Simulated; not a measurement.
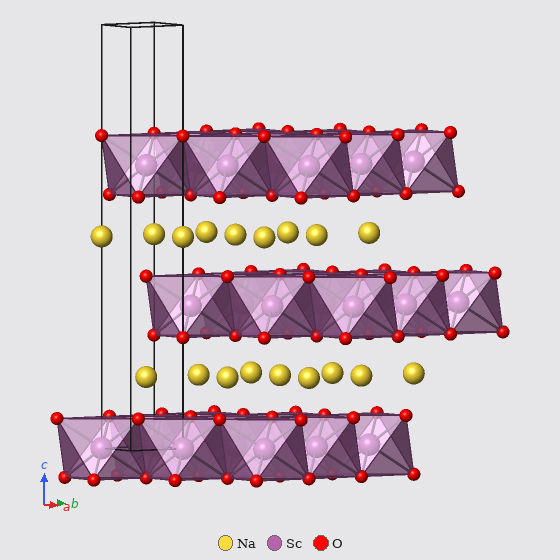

Polyhedra are drawn about Sc (bonds: O–Sc below 2.4 Å); other atoms are plain spheres.

System NaScO₂ (space group R-3m, No. 166); source of the atomic positions: a calculation's input that goes back to an entry of the Crystallography Open Database (an earlier step may have relaxed or displaced it).

Sharing among the drawn polyhedra:

```
site       polyhedron  corner-sharing neighbours  edge-sharing  face-sharing  bond (Å)
  Sc  ScO6 octahedron                          0             6             0      2.17
```

They form layers of edge-sharing octahedra parallel to (001). Their corner atoms also have Na as close neighbours (those links are not drawn).

The PBE single point behind this (16 atoms in its input) needed 2 s (wall time) on 4 threads of Intel Xeon Platinum 8375C (Ice Lake). The host was shared, and the program was a development build.
